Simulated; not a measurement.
**Mending a single-point calculation on Ta**

System: Ta (1 atom in the cell).
Method of the first run: DFT, PBEsol, plane waves, PAW, no spin polarisation.

The structure derives from an entry of the Crystallography Open Database. Some settings of this run were made unusual or wrong on purpose. Text and figures count atoms from 1; the logs count them from 0 in places.

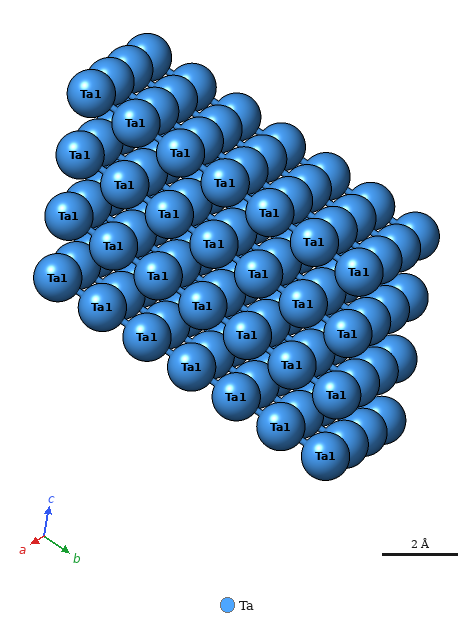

Fig. 1: The structure as given in the input (ball-and-stick view of the cell of the calculation, repeated 3 × 6 × 3, seen slightly off an axis; atoms are numbered from 1 in the order of the input). Near neighbours in the crystal (not all of them lie inside the picture): Ta has 6 Ta at 1.38 to 1.48 Å.

Input file, the first run:
```yaml
crystal:
  lattice:
    - [-0.93789382, 0.68290334, 0.91160085]
    - [0.77363625, -0.82954701, 0.89398694]
    - [1.02707294, 0.91872612, -1.05824452]
  atoms:
    - { symbol: Ta, position: [0.0, 0.0, 0.0] }
basis:
  ecutwfc: 420
kpoints:
  mp_grid: { grid: [14, 14, 14] }
hamiltonian:
  xc: pbesol
scf:
  occupations: { method: gaussian, width: 0.15 }
  max_iter: 100
output:
  forces: true
  eigenvalues: true
  stress: true
```

Command:
```bash
dft run input.yaml --threads 1 --pin off --max-ram 2560MiB --backend cpu --events-out ev --progress --plain --runs-dir out
```

Hardware: 1 thread of Intel Xeon (Granite Rapids), 32 GiB of memory available, shared host.

Output, shortened to warnings, some set-up lines, iterations and results (the first run):
```
Basis set: ecut = 420 eV, 49 PW (Γ), exchange–correlation on 20×20×24 points (8 copies of the dense FFT grid, shifted against one another)
Symmetry: 2 space group operations
k-points: 1376 of 2744
Initial density: superposition of atomic densities (neutral atoms: chi_scale 0, normalization atom), corrected by the library's trained network
[...]
SCF iter   1: F=—  HF=-9576.992040 eV  |F-HF|=—  |Δ(HF+E_count)|=         —  Δρ=6.55e0  dr2=2.61e2  ethr=1.77e-3  ⟨swp⟩=6.0  Hψ=106909  notcnv=0
SCF iter   2: F=—  HF=-9544.854629 eV  |F-HF|=—  |Δ(HF+E_count)|=    3.21e1  Δρ=2.14e0  dr2=2.16e1  ethr=1.77e-3  ⟨swp⟩=6.3  Hψ=68294  notcnv=0  defer=652
SCF iter   3: F=—  HF=-9592.804333 eV  |F-HF|=—  |Δ(HF+E_count)|=    4.79e1  Δρ=3.15e-1  dr2=2.65e-1  ethr=1.77e-3  ⟨swp⟩=5.7  Hψ=56591  notcnv=0  defer=662
SCF iter   4: F=—  HF=-9593.862950 eV  |F-HF|=—  |Δ(HF+E_count)|=    1.06e0  Δρ=3.60e-2  dr2=4.72e-3  ethr=1.77e-3  ⟨swp⟩=3.4  Hψ=38688  notcnv=0  defer=639
SCF iter   5: F=—  HF=-9593.859079 eV  |F-HF|=—  |Δ(HF+E_count)|=   3.87e-3  Δρ=2.10e-3  dr2=2.85e-5  ethr=3.63e-5  ⟨swp⟩=2.4  Hψ=24570  notcnv=0  defer=621
SCF iter   6: F=—  HF=-9593.859051 eV  |F-HF|=—  |Δ(HF+E_count)|=   2.78e-5  Δρ=3.61e-4  dr2=5.82e-7  ethr=2.19e-7  ⟨swp⟩=2.5  Hψ=21591  notcnv=0  defer=620
SCF iter   7: F=—  HF=-9593.859051 eV  |F-HF|=—  |Δ(HF+E_count)|=   2.22e-7  Δρ=1.12e-4  dr2=5.94e-8  ethr=7.69e-10  ⟨swp⟩=9.4  Hψ=112545  notcnv=0
SCF iter   8: F=-9593.859051 eV  HF=-9593.859051 eV  |F-HF|=3.09e-11  |Δ(HF+E_count)|=   2.34e-8  Δρ=2.13e-5  dr2=2.27e-9  ethr=4.57e-10  ⟨swp⟩=3.8  Hψ=41260  notcnv=0
SCF 1 converged in 8 iterations: F = -9593.859051 eV  dr2 = 2.27e-9
SCF converged after 8 iterations
Free energy (F): -9593.859051 eV
Harris-Foulkes:  -9593.859051 eV  (|F-HF|=3.09e-11)
Internal energy: -9593.857123 eV  (E = F + TS)
E sigma→0 (E₀):  -9593.858087 eV
Entropy (-TS):   -0.001929 eV (-1.929 meV/atom)
Fermi energy:    136.752959 eV
--- Per-component energies (eV) ---
  E_band       = 1150.712476
  E_kinetic    = 727.093396
  E_local      = 752.837938  (includes V_loc(G=0)·N_el)
  E_nonlocal   = 85.363101
  E_hartree    = 6.699950
  E_xc         = -280.021171
  E_vxc        = -277.250144  (∫ρ·V_xc dr)
  E_paw        = -8332.249785  (= ΣΔE_a)
  E_vpaw       = -150.731968  (= ΣTr[D̂ρ^β])
  E_aug_tail   = 0.000202  (compensation charges beyond the density's cutoff)
  E_ewald      = -2553.794401
  E_core_change = 0.213646  (= ΣΔE_core)
  E_smearing   = -0.001929  (= −TS)
  E_closure    = 0.000000  (closes the sum)
  Σ components = -9593.859051   (vs F -9593.859051, Δ=0.00e0)
--- Forces (eV/Å), atoms counted from 1 ---
  atom   1  Ta     0.00000000     0.00000000     0.00000000
  max |Σ_I F_I| component: 0.00e0 eV/Å
--- Stress (GPa, compression-positive) ---
    27613.123664     -35.271598    4866.684810
      -35.271594   28708.199997    2468.732001
     4866.684811    2468.732004   26914.520320
  P = ⅓ Tr σ = 27745.2813 GPa (277452.813 kbar)
```

Diagnose this run and give a change of the input that cures it.

Answer. A setting was made wrong on purpose: a lattice far too small (`crystal.lattice`). The atoms are squeezed together and the pressure is enormous. The run converged all the same; its numbers are those of the faulty input and shouldn't be used.

A run of the same system that converges differs from this input as follows (lines with − go, lines with + come):
```diff
-    - [-0.93789382, 0.68290334, 0.91160085]
-    - [0.77363625, -0.82954701, 0.89398694]
-    - [1.02707294, 0.91872612, -1.05824452]
+    - [-1.7723631688, 1.2905007977, 1.7226766248]
+    - [1.4619612133, -1.5676172773, 1.689391149]
+    - [1.9408873399, 1.7361414485, -1.9997931045]
-  max_iter: 100
```

Output, shortened to warnings, some set-up lines, iterations and results (the second run):
```
Basis set: ecut = 420 eV, 345 PW (Γ), exchange–correlation on 40×40×48 points (8 copies of the dense FFT grid, shifted against one another)
Symmetry: 2 space group operations
k-points: 1376 of 2744
Initial density: superposition of atomic densities (neutral atoms: chi_scale 0, normalization atom), corrected by the library's trained network
[...]
SCF iter   1: F=—  HF=-9806.203075 eV  |F-HF|=—  |Δ(HF+E_count)|=         —  Δρ=7.90e-3  dr2=8.17e-3  ethr=1.77e-3  ⟨swp⟩=5.1  Hψ=84480  notcnv=0
SCF iter   2: F=—  HF=-9806.201007 eV  |F-HF|=—  |Δ(HF+E_count)|=   2.07e-3  Δρ=4.59e-3  dr2=2.96e-3  ethr=6.28e-5  ⟨swp⟩=1.0  Hψ=26185  notcnv=0
SCF iter   3: F=—  HF=-9806.200008 eV  |F-HF|=—  |Δ(HF+E_count)|=   9.99e-4  Δρ=3.44e-4  dr2=8.86e-6  ethr=2.28e-5  ⟨swp⟩=2.2  Hψ=18071  notcnv=0
SCF iter   4: F=—  HF=-9806.200006 eV  |F-HF|=—  |Δ(HF+E_count)|=   2.70e-6  Δρ=5.02e-5  dr2=1.73e-7  ethr=6.81e-8  ⟨swp⟩=2.4  Hψ=23744  notcnv=0
SCF iter   5: F=-9806.200006 eV  HF=-9806.200006 eV  |F-HF|=3.82e-9  |Δ(HF+E_count)|=   2.89e-8  Δρ=9.28e-6  dr2=8.46e-9  ethr=1.33e-9  ⟨swp⟩=2.4  Hψ=20527  notcnv=0
SCF iter   6: F=-9806.200006 eV  HF=-9806.200006 eV  |F-HF|=1.67e-10  |Δ(HF+E_count)|=   1.70e-9  Δρ=2.13e-6  dr2=3.71e-10  ethr=6.51e-11  ⟨swp⟩=2.4  Hψ=50178  notcnv=0
SCF 1 converged in 6 iterations: F = -9806.200006 eV  dr2 = 3.71e-10
SCF converged after 6 iterations
Free energy (F): -9806.200006 eV
Harris-Foulkes:  -9806.200006 eV  (|F-HF|=1.67e-10)
Internal energy: -9806.187854 eV  (E = F + TS)
E sigma→0 (E₀):  -9806.193930 eV
Entropy (-TS):   -0.012151 eV (-12.151 meV/atom)
Fermi energy:    19.536947 eV
--- Per-component energies (eV) ---
  E_band       = -93.228902
  E_kinetic    = 368.824395
  E_local      = -543.467509  (includes V_loc(G=0)·N_el)
  E_nonlocal   = 18.972516
  E_hartree    = 191.604654
  E_xc         = -217.725582
  E_vxc        = -204.789680  (∫ρ·V_xc dr)
  E_paw        = -8273.200860  (= ΣΔE_a)
  E_vpaw       = -115.978231  (= ΣTr[D̂ρ^β])
  E_aug_tail   = 0.000144  (compensation charges beyond the density's cutoff)
  E_ewald      = -1351.409259
  E_core_change = 0.213646  (= ΣΔE_core)
  E_smearing   = -0.012151  (= −TS)
  E_closure    = 0.000000  (closes the sum)
  Σ components = -9806.200006   (vs F -9806.200006, Δ=0.00e0)
--- Forces (eV/Å), atoms counted from 1 ---
  atom   1  Ta     0.00000000     0.00000000     0.00000000
  max |Σ_I F_I| component: 0.00e0 eV/Å
--- Stress (GPa, compression-positive) ---
        6.722290      -3.301063      14.719146
       -3.301062      19.900998       9.418820
       14.719146       9.418820       6.162383
  P = ⅓ Tr σ = 10.9286 GPa (109.286 kbar)
```

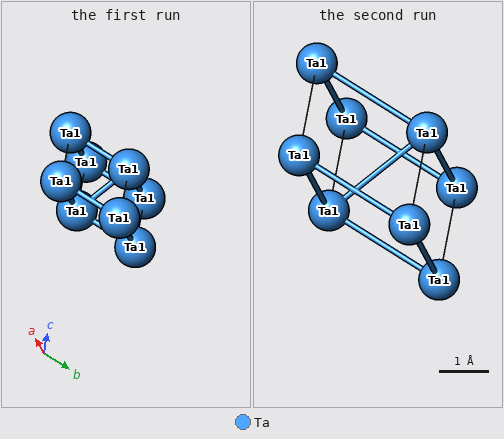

Fig. 2: The two input geometries at one scale (ball-and-stick view of the cell of the calculation, seen at an oblique angle). The atoms keep their places relative to the cell (all moves are under 0.005 Å). The volume changes by +574.8 %, with a 1.475 → 2.788 Å (+89.0 %), b 1.444 → 2.729 Å (+89.0 %), c 1.737 → 3.283 Å (+89.0 %). Among the contacts that change: Ta1–Ta1 1.475 → 2.788 Å.

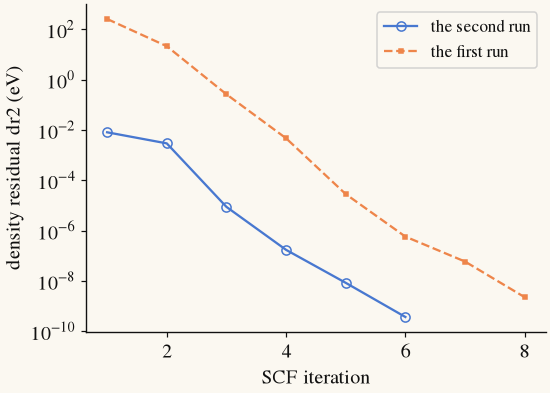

Fig. 3: Convergence of the two runs: density residual dr2 against the SCF iteration. The second run takes 6 iterations in all, and the first run takes 8.

The two runs side by side:

```tsv
quantity	the first run	the second run
outcome	converged	converged
free energy per atom (eV)	−9593.8591	−9806.2000
energy per atom, smearing taken to zero (eV)	−9593.8581	−9806.1939
gap on the mesh (eV)	0.00	0.00
pressure (GPa)	27745.28	10.93
volume per atom (Å³)	2.56	17.26
largest force (eV/Å)	0.000	0.000
SCF iterations	8	6
irreducible k-points	1376	1376
plane waves at Γ	49	345
wall time (shared host)	4.7 s	7.5 s
```

With the same functional and potentials, the second run lies 212341.0 meV per atom lower. The pressure goes from 27745.28 to 10.93 GPa. The volume per atom goes from 2.56 to 17.26 Å³. The SCF takes 6 iterations against 8. The plane waves at Γ go from 49 to 345. On the same kind of shared host the second run took about 1.6 times as long.

Notes on the second run: Spin–orbit coupling is left out, which matters for Ta.
